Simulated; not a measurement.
Input file:

```
crystal:
  lattice: { a: 5.81487581, b: 5.81487581, c: 5.81487581, alpha: 90.0, beta: 90.0, gamma: 90.0 }
  space_group: 216
  reduce_to_primitive: true
  atoms:
    - { symbol: Se, wyckoff: "4c", position: [0.25, 0.25, 0.25], spin: 0.5 }
    - { symbol: Zn, wyckoff: "4a", position: [0.0, 0.0, 0.0] }
hamiltonian:
  xc: lda
  pseudopotentials: { kind: paw }
magnetization:
  spin_polarized: true
kpoints:
  mp_grid: { grid: [8, 8, 8] }
scf:
  occupations: { method: fermi_dirac, width: 0.025 }
  n_extra_bands: 6
output:
  forces: true
  stress: true
  eigenvalues: true
  dos: { projected: true, de: 0.05, nscf_kmesh: { grid: [12, 12, 12] } }
  write_density: true
  write_potential: true
  elf: true
  volumetric_format: npy
```

Command:

```sh
dft run input.yaml --threads 1 --pin off --max-ram 2560MiB --backend cpu --events-out ev --progress --plain --runs-dir out
```

Below, planes, directions and counts refer to the conventional cell (a = 5.81 Å, b = 5.81 Å, c = 5.81 Å, α = 90.00°, β = 90.00°, γ = 90.00°).

Space group F-43m; computed pressure about −7 GPa in this cell; the program warned that a starting moment wasn't kept; spin-polarised, but the moments vanished.

The calculation used an electronic-structure code, Kohn-Sham DFT of a periodic cell, LDA, built-in PAW.

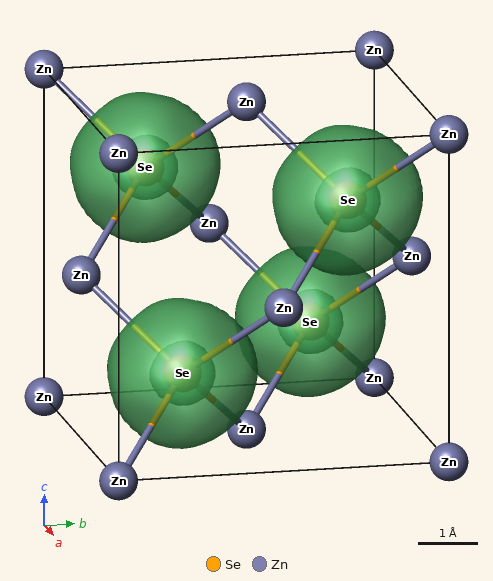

ZnSe. Isosurface of the electron localisation function at 0.65 (green), seen slightly off an axis. Only the valence region is drawn (cores and ρ < 0.01 e/Å³ removed). Sticks mark near contacts.

Core electrons are frozen (PAW), and the valence fields are smoothed inside the atomic spheres.

Question: Describe the localisation domains.

Answer: The ELF exceeds this value in four regions wrapped around Se (the valence shell of each), counted in one cell of 8 atoms. Regions shared between cells count once. Profiles from the grid: Zn–Se (2.52 Å): the ELF is about 0.60 at the midpoint.

Timing: the run behind this (2 atoms in its input) took 20 s of wall time on one thread of Arm Neoverse V1, with a peak memory of 0.38 GiB. The host was shared with other jobs. The program was a development build.
